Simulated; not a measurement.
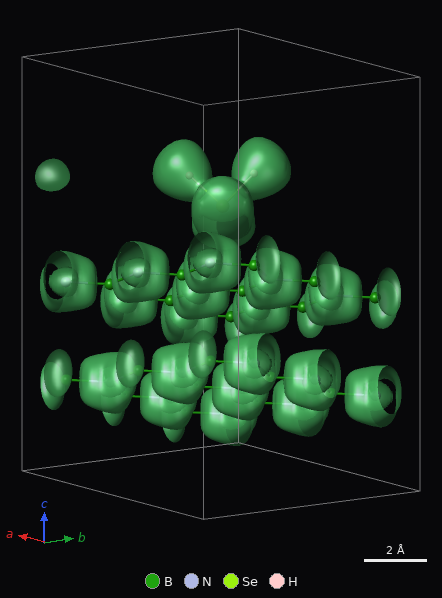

Figure 1: B18H2SeN18 (slab). Isosurface of the electron localisation function at 0.7 (green), seen at an oblique angle. Core shells and regions of very low density are left out. Sticks mark near contacts.

Level of theory: DFT PBE+D3(BJ), scalar-relativistic, plane waves, PAW.

```xyz
39
Lattice="7.5193 0.0000 0.0000 -3.7597 6.5119 0.0000 0.0000 0.0000 22.3891" Properties=species:S:1:pos:R:3 pbc="T T T"
B     1.2532    0.7235    8.0001
B     0.0000    2.8942    8.0001
B    -1.2532    5.0648    8.0001
B     3.7597    0.7235    8.0001
B     2.5065    2.8942    8.0001
B     1.2532    5.0648    8.0001
B     6.2661    0.7235    8.0001
B     5.0129    2.8942    8.0001
B     3.7597    5.0648    8.0001
N     0.0000    1.4471    8.0001
N    -1.2532    3.6178    8.0001
N    -2.5065    5.7884    8.0001
N     2.5064    1.4471    8.0001
N     1.2532    3.6178    8.0001
N     0.0000    5.7884    8.0001
N     5.0129    1.4471    8.0001
N     3.7597    3.6178    8.0001
N     2.5065    5.7884    8.0001
B     0.0181    1.4439   11.3542
B    -1.2347    3.6149   11.3585
B    -2.4882    5.7854   11.3605
B     2.5255    1.4451   11.3520
B     1.2727    3.6150   11.3542
B     0.0191    5.7853   11.3609
B     5.0319    1.4441   11.3589
B     3.7779    3.6150   11.3560
B     2.5250    5.7854   11.3598
N     1.2720    0.7211   11.3573
N     0.0185    2.8913   11.3553
N    -1.2347    5.0621   11.3643
N     3.7782    0.7207   11.3616
N     2.5252    2.8915   11.3464
N     1.2718    5.0618   11.3602
N     6.2847    0.7207   11.3578
N     5.0315    2.8914   11.3614
N     3.7784    5.0621   11.3609
Se    0.9315    2.1592   14.7531
H     0.2355    2.9195   15.8155
H     1.8469    1.5823   15.7624
```

Describe the localisation domains.

The surface consists of 18 regions on N in which the atom's valence shell and bonds are merged and one joined region spread over several atoms (H, Se), in which their bonds and any lone pairs are merged, counted in one cell of 39 atoms. Counts are for one cell; the picture repeats the cell along the surface. Profiles from the grid: B–N (1.45 Å): the ELF peaks at about 0.95 between the atoms: a polar covalent bond. Se–H (1.48 Å): the ELF climbs to about 1 towards the hydrogen, as it does in any bond to H; an ordinary covalent bond to hydrogen.

Run time: the PBE+D3(BJ) relaxation behind this (39 atoms in its input) took 2.5 min of wall time on 4 threads of Intel Xeon 6975P-C (Granite Rapids), with a peak memory of 2.8 GiB. Launch command: `dft run input.yaml --threads 4 --pin off --max-ram 10240MiB --backend cpu --events-out ev --progress --plain --runs-dir out`. The host was shared, so the time is rough. The program was a development build.
